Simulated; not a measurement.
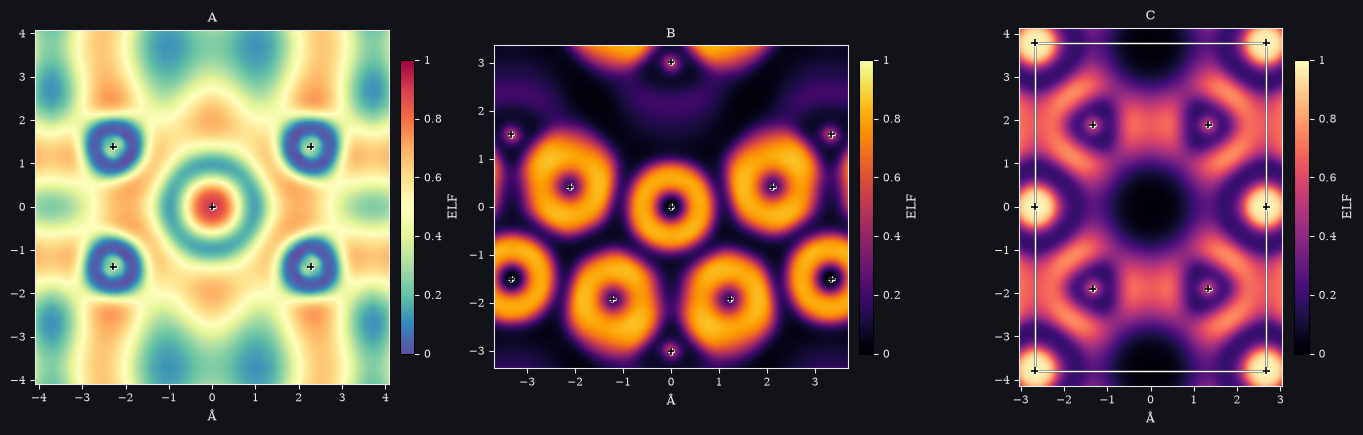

The electron localisation function of 3 systems, each on a plane through atoms (crosses mark nuclei in the plane).

The calculation used an electronic-structure code, DFT PBE, scalar-relativistic, plane waves, PAW.

System 1: MnAl12, the (100) plane of the conventional cell. Space group Im-3; a structure from a database of computed crystals, not necessarily the ambient phase; started from the database_204 prototype, which need not be the ambient phase; computed without spin polarisation.

```yaml
crystal:
  lattice:
    - [7.47287, 0.00000, 0.00000]
    - [0.00000, 7.47287, 0.00000]
    - [0.00000, 0.00000, 7.47287]
  atoms:
    - { symbol: Mn, position: [0.00000, 0.00000, 0.00000] }
    - { symbol: Mn, position: [0.50000, 0.50000, 0.50000] }
    - { symbol: Al, position: [0.81430, 0.00000, 0.30485] }
    - { symbol: Al, position: [0.31430, 0.50000, 0.80485] }
    - { symbol: Al, position: [0.18570, 0.00000, 0.69515] }
    - { symbol: Al, position: [0.68570, 0.50000, 0.19515] }
    - { symbol: Al, position: [0.31430, 0.50000, 0.19515] }
    - { symbol: Al, position: [0.81430, 0.00000, 0.69515] }
    - { symbol: Al, position: [0.18570, 0.00000, 0.30485] }
    - { symbol: Al, position: [0.68570, 0.50000, 0.80485] }
    - { symbol: Al, position: [0.00000, 0.30485, 0.81430] }
    - { symbol: Al, position: [0.50000, 0.80485, 0.31430] }
    - { symbol: Al, position: [0.00000, 0.69515, 0.18570] }
    - { symbol: Al, position: [0.50000, 0.19515, 0.68570] }
    - { symbol: Al, position: [0.50000, 0.19515, 0.31430] }
    - { symbol: Al, position: [0.00000, 0.69515, 0.81430] }
    - { symbol: Al, position: [0.00000, 0.30485, 0.18570] }
    - { symbol: Al, position: [0.50000, 0.80485, 0.68570] }
    - { symbol: Al, position: [0.30485, 0.81430, 0.00000] }
    - { symbol: Al, position: [0.80485, 0.31430, 0.50000] }
    - { symbol: Al, position: [0.69515, 0.18570, 0.00000] }
    - { symbol: Al, position: [0.19515, 0.68570, 0.50000] }
    - { symbol: Al, position: [0.19515, 0.31430, 0.50000] }
    - { symbol: Al, position: [0.69515, 0.81430, 0.00000] }
    - { symbol: Al, position: [0.30485, 0.18570, 0.00000] }
    - { symbol: Al, position: [0.80485, 0.68570, 0.50000] }
```

System 2: ZrSiO4, the (010) plane of the conventional cell. Space group I4₁/amd; a structure from a database of computed crystals, not necessarily the ambient phase; started from the database_141 prototype, which need not be the ambient phase.

```
CELL_PARAMETERS angstrom
6.67748 0.00000 0.00000
0.00000 6.67748 0.00000
0.00000 0.00000 6.02369
ATOMIC_POSITIONS crystal
Zr 0.00000 0.00000 0.00000
Zr 0.50000 0.50000 0.50000
Zr 0.00000 0.50000 0.25000
Zr 0.50000 0.00000 0.75000
Si 0.00000 0.00000 0.50000
Si 0.50000 0.50000 0.00000
Si 0.50000 0.00000 0.25000
Si 0.00000 0.50000 0.75000
O 0.00000 0.81624 0.31967
O 0.50000 0.31624 0.81967
O 0.68376 0.00000 0.06967
O 0.18376 0.50000 0.56967
O 0.31624 0.00000 0.06967
O 0.81624 0.50000 0.56967
O 0.00000 0.18376 0.31967
O 0.50000 0.68376 0.81967
O 0.31624 0.50000 0.18033
O 0.81624 0.00000 0.68033
O 0.50000 0.18376 0.43033
O 0.00000 0.68376 0.93033
O 0.00000 0.31624 0.93033
O 0.50000 0.81624 0.43033
O 0.18376 0.00000 0.68033
O 0.68376 0.50000 0.18033
```

System 3: CoSi2, the (101) plane of the conventional cell. Space group Fm-3m; a structure from a database of computed crystals, not necessarily the ambient phase; computed without spin polarisation.

Q: Match each panel to its system.

A: Panel A is system 1, MnAl12: the plane holds Mn and Al. Mn–Al (2.67 Å): the ELF is about 0.45 at the midpoint. Panel B is system 2, ZrSiO4: the plane holds Zr, Si and O. Si–O (1.64 Å): the ELF peaks at about 0.85 between the atoms (a polar covalent bond). Panel C is system 3, CoSi2: the plane holds Co and Si. Co–Si (2.32 Å): the ELF peaks at about 0.75 in the valence shell of Si, 0.9 Å from its nucleus, and is about 0.50 at the midpoint.

Timing: 3 timed runs behind this (PBE cell relaxation; inputs of 3 to 13 atoms) took 7.3 to 79 s of wall time each, on 1 to 4 threads of Arm Neoverse V1 or Arm Neoverse V2. Launch command of the longest: `dft run input.yaml --threads 1 --pin off --max-ram 2560MiB --backend cpu --events-out ev --progress --plain --runs-dir out`. The hosts were shared with other jobs. The program was a development build.
